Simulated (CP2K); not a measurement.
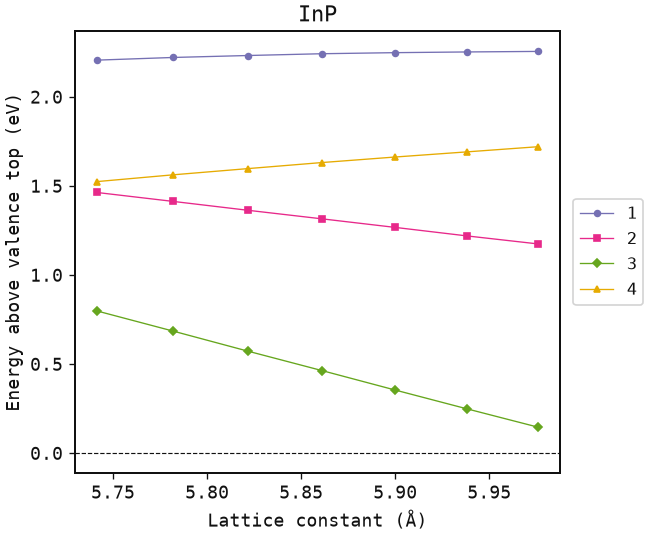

Lowest conduction level at each named k point, counted from the valence-band top at Γ. The curves are numbered.

System: zincblende InP, space group F-43m, 2 atoms in the primitive cell. The cell is scaled uniformly. Computed with CP2K: LDA, GTH_POTENTIALS In GTH-PADE-q13, P GTH-PADE-q5; TZVP-MOLOPT-PBE-GTH basis, no spin polarisation, no spin-orbit coupling, 8×8×8 k mesh, Fermi-Dirac smearing of 0.05 eV.

**Which curve belongs to which k point: K, L, X and Γ?**

1 is K; 2 is L; 3 is Γ; 4 is X. Γ falls by 0.66 eV, L falls by 0.29 eV, X rises by 0.20 eV and K rises by 0.05 eV.

**Which of these conduction levels is lowest, and does that change?**

The lowest is the one at Γ, over the whole range, so among these points the gap stays direct.

The basis of atomic orbitals isn't converged, which shifts gaps and empty levels. Spin-orbit coupling is left out, which matters for In. LDA, GGA and most meta-GGA functionals understate gaps.

Run times: 7 timed runs behind this (LDA single point; inputs of 2 atoms) took 32 to 46 s of wall time each (median 34 s), on one thread of Arm Neoverse V2. Launch command: `OMP_NUM_THREADS=1 cp2k.psmp -i inp_eos.inp -o inp_eos.out`. The hosts were shared, so the times are rough.
